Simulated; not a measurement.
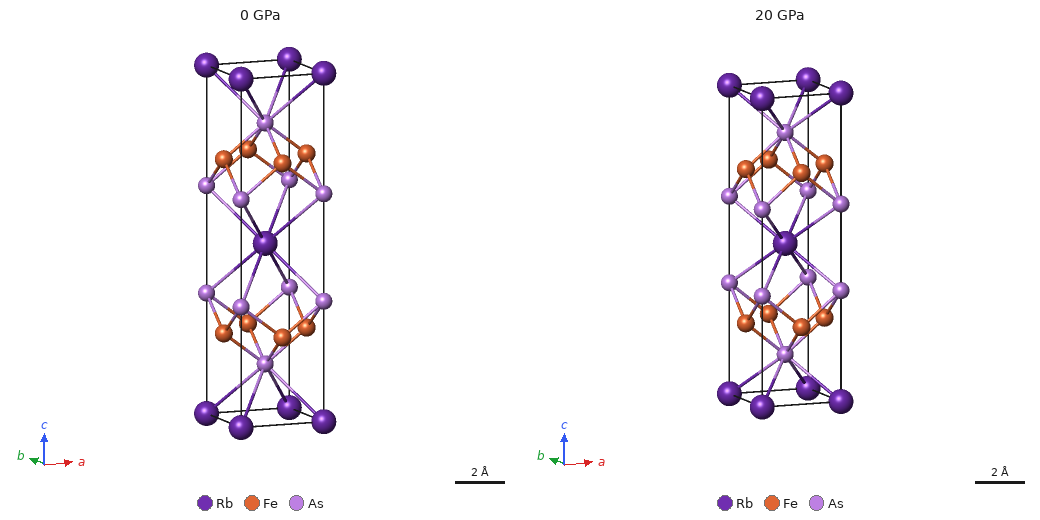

RbFe2As2, space group I4/mmm (No. 139), relaxed (cell and atoms) under a series of hydrostatic pressures; the conventional cell is drawn at the lowest and the highest, to one scale (sticks follow a distance rule). The start was a structure listed in the Materials Project.

Alike in all runs: unnamed code; functional PBEsol; potentials built-in PAW; cutoff 420 eV; k mesh 10 × 10 × 10 on the run's cell of 5 atoms; occupations fermi-dirac, width 0.05 eV; collinear spin, ferromagnetic start; no spin-orbit coupling.

| pressure (GPa) | volume (Å³/atom) | a (Å) | c (Å) | moment (μB/atom) |
| --- | --- | --- | --- | --- |
| 0.0 | 19.731 | 3.685 | 14.531 | 0.29 |
| 2.0 | 19.036 | 3.652 | 14.276 | 0.30 |
| 5.0 | 18.223 | 3.615 | 13.948 | 0.31 |
| 10.0 | ? | ? | ? | ? |
| 20.0 | 15.817 | 3.506 | 12.866 | 0.30 |

### What equation of state do the given rows imply, and what volume does it predict for the missing row?

The fit gives V0 = 19.73 Å³/atom, B0 = 51 GPa and B0′ = 5.1, which puts the volume at 10.0 GPa at 17.20 Å³/atom. The run gave volume 17.203 Å³/atom; a 3.568 Å; c 13.512 Å; moment 0.31 μB/atom.

### Which axis yields most up to 20 GPa?

The c axis: a −4.9 %, c −11.5 %, against −19.8 % in volume.

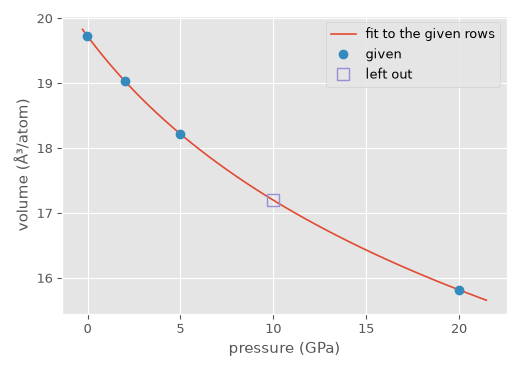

Volume against pressure, with the fit. The structure was kept in its own symmetry, so a change to another phase within this range wouldn't be seen.

Caveat: the plane-wave basis is chosen anew once the cell has moved, so the energies of steps on either side of that aren't comparable; only a ferromagnetic start was run, and an antiferromagnetic order may lie lower in energy.

Cost: 5 timed runs behind this (PBEsol cell relaxation; inputs of 5 atoms) took 4.3 to 6.1 min of wall time each (median 5 min), on 2 threads of Arm Neoverse V2. Launch command: `dft run input.yaml --threads 2 --pin off --max-ram 5632MiB --backend cpu --events-out ev --progress --plain --runs-dir out`. The hosts were shared with other jobs. The program was a development build.
